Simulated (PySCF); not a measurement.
# A series of single points on Al

System: Al (Fm-3m, 1 atom in the cell).
Method: Kohn-Sham DFT of a periodic cell in Gaussian orbitals, PBE, DZVP-MOLOPT-SR/GTH-PBE, no spin polarisation (PySCF 2.14.0).

The 7 runs differ only in the geometry, by an even scaling of the cell at fixed fractional positions. The structure derives from an entry of the Crystallography Open Database.

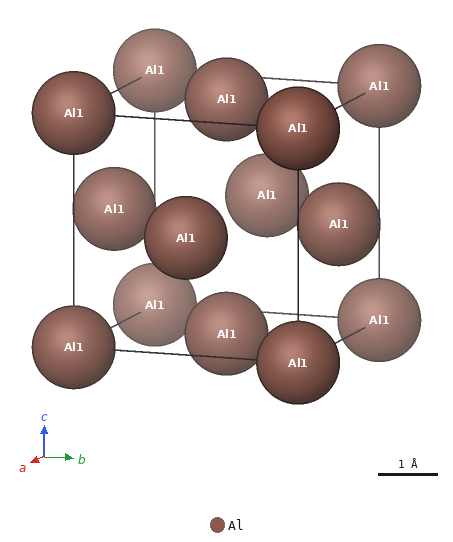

Figure 1. The structure of run 4 (spheres-only view of the cell 4 times as large as that of the calculation, set on its symmetry axes, seen slightly off an axis; atoms are numbered from 1 in the order of the input).

**Input of run 4**
```python
import json
import numpy as np
from pyscf.pbc import gto, scf, dft, df

cell = gto.Cell()
cell.a = '''
  0.0000000000    2.0248050000    2.0248050000
  2.0248050000    0.0000000000    2.0248050000
  2.0248050000    2.0248050000    0.0000000000'''
cell.atom = '''
Al   0.0000000000    0.0000000000    0.0000000000'''
cell.unit = 'A'
cell.basis = 'DZVP-MOLOPT-SR-GTH-q3'
cell.pseudo = 'GTH-PBE-q3'
cell.ke_cutoff = 50  # hartree
cell.exp_to_discard = 0.02
cell.precision = 1e-08
cell.space_group_symmetry = True
cell.symmorphic = False
cell.max_memory = 2940  # MB
cell.verbose = 4
cell.build()

res = {}
kpts = cell.make_kpts([12, 12, 12], space_group_symmetry=True, time_reversal_symmetry=True)
cell.space_group_symmetry = False  # the mesh holds the operations; no search on the supercells of the integral code
mf = dft.KRKS(cell, kpts, xc='pbe')
mf = mf.multigrid_numint()
mf = mf.smearing(sigma=0.00183747, method='fermi')  # hartree
mf.conv_tol = 1e-07
mf.max_cycle = 60

mf.kernel()
res.update(converged=bool(mf.converged), e_tot=mf.e_tot, nelec=cell.nelectron, nao=cell.nao, mesh=list(map(int, cell.mesh)), a=cell.lattice_vectors().tolist(), coords=cell.atom_coords().tolist(),
           mo_energy=[np.real(x).tolist() for x in mf.mo_energy], mo_occ=[np.real(x).tolist() for x in mf.mo_occ])
res.update(e_free=mf.e_free, e_zero=mf.e_zero)
res.update(kpts=kpts.kpts_scaled_ibz.tolist(), weights=kpts.weights_ibz.tolist())
res['parts'] = {k: float(np.real(v)) for k, v in mf.scf_summary.items() if np.isscalar(v)}
json.dump(res, open('results.json', 'w'))
if not mf.converged:
    raise SystemExit('SCF not converged')

print('levels (eV)')
for i, kp in enumerate(res['kpts'][:40]):
    print('k %7.4f %7.4f %7.4f  ' % tuple(kp), ' '.join('%.3f' % (x * 27.211386) for x in res['mo_energy'][i][:7]))

mf = mf.to_khf()  # unfold to the whole mesh
kpts = mf.kpts
# Mulliken populations
dm, s = np.asarray(mf.make_rdm1()), np.asarray(mf.get_ovlp())
sites = cell.aoslice_by_atom()[:, 2:]
tot = np.einsum('kij,kji->i', dm, s).real / len(kpts)
res['mulliken'] = [cell.atom_charge(i) - tot[a0:a1].sum() for i, (a0, a1) in enumerate(sites)]
print('Mulliken charges', np.round(res['mulliken'], 5))

# density of states, Gaussians of 0.15 eV
e = np.asarray(mf.mo_energy).real.reshape(1, -1) * 27.211386
ef = mf.get_fermi()
ef = np.max(ef) * 27.211386
x = np.arange(-15, 10.01, 0.1) + round(ef, 1)
dos = np.exp(-((x[:, None, None] - e) / 0.15) ** 2 / 2).sum(-1).T / (0.15 * np.sqrt(2 * np.pi) * len(kpts)) * 2
res.update(dos_e=x.tolist(), dos=dos.tolist())
for a, b in zip(x[::5], dos.T[::5]):
    print('%8.2f' % a, ' '.join('%9.4f' % y for y in b))

# density on a uniform mesh
grids = dft.gen_grid.UniformGrids(cell)
grids.mesh = [17, 17, 17]
grids.build()
ni = dft.numint.KNumInt()
rho = [ni.get_rho(cell, x, grids, kpts) for x in [dm]]
np.save('rho.npy', np.reshape(rho, (-1, *grids.mesh)))
res['done'] = True
json.dump(res, open('results.json', 'w'))
```

Command:
```bash
OMP_NUM_THREADS=2 python -u run.py > log
```

Lattice vectors (Å) and fractional positions of run 4:
```
   0.000000    2.024805    2.024805
   2.024805    0.000000    2.024805
   2.024805    2.024805    0.000000
Al  0.000000  0.000000  0.000000
```

Run 5 has the same physical settings and fractional positions; its lattice vectors (Å) are:
```
   0.000000    2.038215    2.038215
   2.038215    0.000000    2.038215
   2.038215    2.038215    0.000000
```

**Results, with one run withheld**

| run | volume per atom (Å³) | free energy per atom, from the lowest run given (meV) |
| --- | --- | --- |
| 1 | 15.607 | 11.17 |
| 2 | 15.939 | 3.73 |
| 3 | 16.271 | 0.13 |
| 4 | 16.603 | 0.00 |
| 5 | 16.935 | ? |
| 6 | 17.267 | 8.83 |
| 7 | 17.599 | 17.17 |

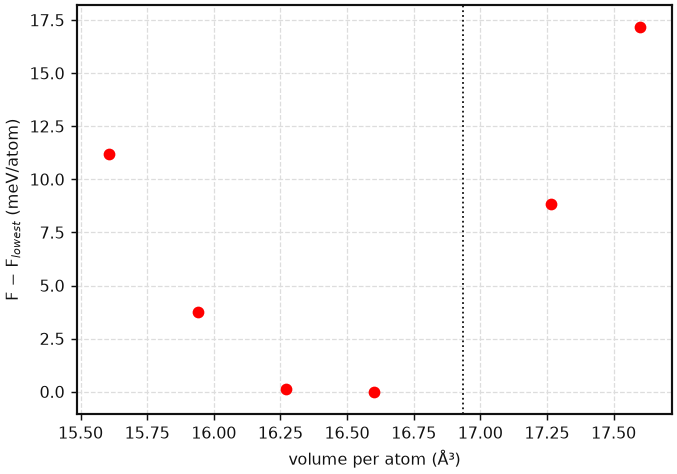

Figure 2. Free energy per atom of the runs given; the dotted line marks run 5.

What should run 5 give?

A cubic polynomial in V^(−2/3) (the Birch–Murnaghan form), fitted to the 6 runs given, misses them by at most 0.01 meV per atom. With x = V^(−2/3) − 0.15415 Å⁻², it reads F = −0.26175 − 353.49 x + 3.7825e+05 x² + 2.3892e+05 x³ (meV per atom). At run 5 it gives 3.01 meV per atom, and the run itself gives 3.01. The fit has its minimum at 16.448 Å³ per atom, where V d²F/dV² gives 78.4 GPa: the bulk modulus at this level, since symmetry fixes the shape and the positions.

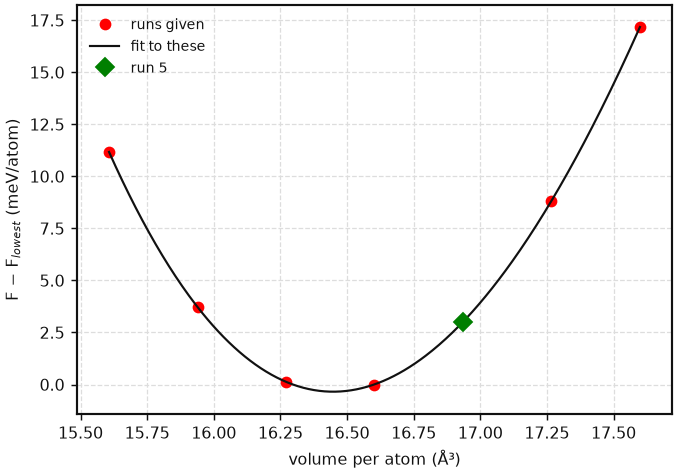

Figure 3. The fit and the withheld run.

**Output, shortened to warnings, some set-up lines, iterations and results (run 5)**
```
k-points in IBZ                         weights
[...]
cycle= 1 E= -2.07156838580734  delta_E= 0.00157  |g|= 0.0596  |ddm|=   16
cycle= 2 E= -2.07159056486017  delta_E= -2.22e-05  |g|= 0.00114  |ddm|= 0.61
cycle= 3 E= -2.07159043401526  delta_E= 1.31e-07  |g|= 3.71e-05  |ddm|= 0.00886
cycle= 4 E= -2.07159043843831  delta_E= -4.42e-09  |g|= 1.22e-08  |ddm|= 0.000429
    sigma = 0.00183747  Optimized mu = 0.279510205248  entropy = 0.0569179989184
nelec by numeric integration = 3.0000000000000115
    Total E(T) = -2.07159043843825  Free energy = -2.07169502355372  E0 = -2.07164273099598
Extra cycle  E= -2.07159043843825  delta_E= 6.88e-14  |g|= 2.63e-10  |ddm|= 9.5e-08
converged SCF energy = -2.07159043843825
levels (eV)
k  0.0000  0.0000  0.0000   -3.220 20.549 20.549 20.549 22.061 22.061 22.061
k  0.5000  0.5000  0.0000   4.858 6.122 13.240 13.313 13.313 17.964 32.875
k  0.5000  0.5000  0.5000   3.205 3.361 19.210 19.210 19.594 19.594 24.245
k  0.5833  0.5833 -0.0000   2.787 8.659 13.525 13.525 13.545 18.265 32.343
k  0.5833  0.5833  0.5833   1.311 5.590 18.818 18.818 20.327 20.327 24.336
k  0.6667  0.6667  0.0000   0.646 12.245 14.163 14.163 14.464 19.123 31.032
k  0.6667  0.6667  0.3333   4.457 6.678 8.097 15.044 17.775 26.806 27.937
k  0.6667  0.6667  0.6667   -0.313 8.221 18.619 18.619 21.497 21.497 24.556
k  0.7500  0.4167  0.4167   5.028 6.499 8.214 14.334 16.762 24.198 28.935
k  0.7500  0.5000  0.2500   6.906 6.906 7.937 8.708 24.103 24.917 24.917
k  0.7500  0.7500  0.0000   -1.049 15.234 15.234 15.982 16.394 20.381 29.517
k  0.7500  0.7500  0.2500   2.738 6.977 11.418 14.763 17.343 24.529 27.006
k  0.7500  0.7500  0.3333   4.580 4.802 10.545 15.261 18.043 26.251 26.752
k  0.7500  0.7500  0.4167   2.747 6.904 10.086 16.099 19.137 25.775 28.194
k  0.7500  0.7500  0.5000   1.134 8.983 10.449 17.295 20.542 25.557 25.840
k  0.7500  0.7500  0.7500   -1.585 11.177 18.749 18.749 22.791 22.791 24.730
k  0.8333  0.4167  0.4167   5.311 6.596 8.649 13.741 15.805 21.347 30.983
k  0.8333  0.5000  0.3333   5.765 7.069 8.511 10.002 20.609 22.164 29.283
k  0.8333  0.5000  0.5000   3.260 8.780 9.209 13.954 16.111 21.576 29.792
k  0.8333  0.5833  0.2500   4.908 7.135 8.537 10.794 22.693 25.130 25.465
k  0.8333  0.5833  0.3333   5.493 6.892 8.632 10.122 21.934 24.294 26.559
k  0.8333  0.5833  0.4167   3.733 8.743 9.482 10.306 20.861 22.361 27.248
k  0.8333  0.5833  0.5833   1.128 9.558 12.682 14.596 16.997 22.251 27.942
k  0.8333  0.6667  0.3333   5.036 5.265 10.793 11.200 22.674 23.331 27.219
k  0.8333  0.6667  0.4167   3.214 7.364 10.508 11.892 22.357 23.695 25.476
k  0.8333  0.6667  0.5000   1.609 9.444 10.871 13.123 21.584 22.891 25.331
k  0.8333  0.8333  0.0000   -2.260 16.747 16.747 17.931 19.976 22.352 26.893
k  0.8333  0.8333  0.1667   -0.560 10.736 15.675 16.763 18.345 23.332 26.267
k  0.8333  0.8333  0.2500   0.830 7.914 15.229 15.631 18.364 25.090 25.199
k  0.8333  0.8333  0.3333   2.564 5.411 14.056 15.916 18.743 24.253 26.368
k  0.8333  0.8333  0.4167   3.218 4.645 13.268 16.543 19.516 23.560 26.780
[...]
```

Run times: 7 timed runs behind this took 89 s to 2.2 min of wall time each (median 1.9 min), on 2 threads of Arm Neoverse V1. The hosts were shared, so the times are rough.
